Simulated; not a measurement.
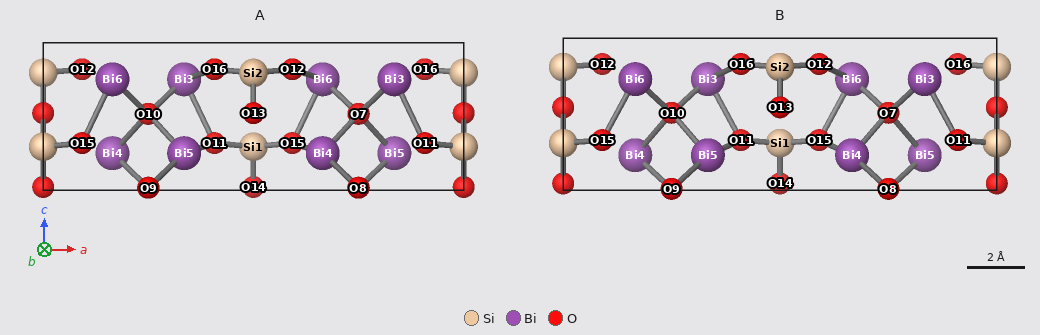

Two geometries of crystalline SiBi₂O₅ (set up in Cmc2_1), drawn at one scale. One is the start of a relaxation, the other its converged end. A ball-and-stick model of the conventional cell (2 times the calculation's cell), seen along the b axis. Lengths and directions refer to the drawn axes.

Theory: DFT LDA, scalar-relativistic, plane waves, PAW. Settings: plane-wave cutoff 420 eV; k-point mesh 6 × 6 × 4; occupations gaussian; smearing width 0.02 eV; no spin polarisation; cell and atoms relaxed; force threshold 0.005 eV/Å; at most 50 steps.

**Which one is relaxed?**

Structure A is the relaxed one. Case: relaxed again under DFT LDA, scalar-relativistic, plane waves, PAW. The largest moves relative to the cell, 0.13 Å, are those of O13 and O14. O13 goes along [0 1 −2]. By element the largest moves are O 0.13 Å, Bi 0.11 Å, Si 0.08 Å. Cell: a 15.450 → 14.982 Å (−3.0 %), b 5.569 → 5.424 Å (−2.6 %), c 5.422 → 5.263 Å (−2.9 %). Volume −8.3 %. Near-neighbour distances that change, for instance: Bi3–O9 2.580 → 2.442 Å, Bi3–O16 2.545 → 2.433 Å, Bi3–O8 2.295 → 2.231 Å, Bi3–O11 2.481 → 2.530 Å. Bond angles that change, for instance: O10–Bi6–O12 157.7° → 152.7°, Si1–O14–Si2 170.0° → 165.6°, O8–Bi6–O12 131.0° → 134.8°. The space group stays Cmc2_1 (No. 36). The energy falls by 27.7 meV per atom in 11 accepted moves (13 points after the start). The largest force component goes from 0.38 to 0.0032 eV/Å. The pressure goes from −8.23 to −0.02 GPa. The SCF was repeated twice at an unchanged geometry on a basis and grid sized afresh for the cell, which shifted the energy by 3.6 meV per atom at most. The run took 6 min on 4 threads of Arm Neoverse V1, on a shared host, peak memory 1 GiB.
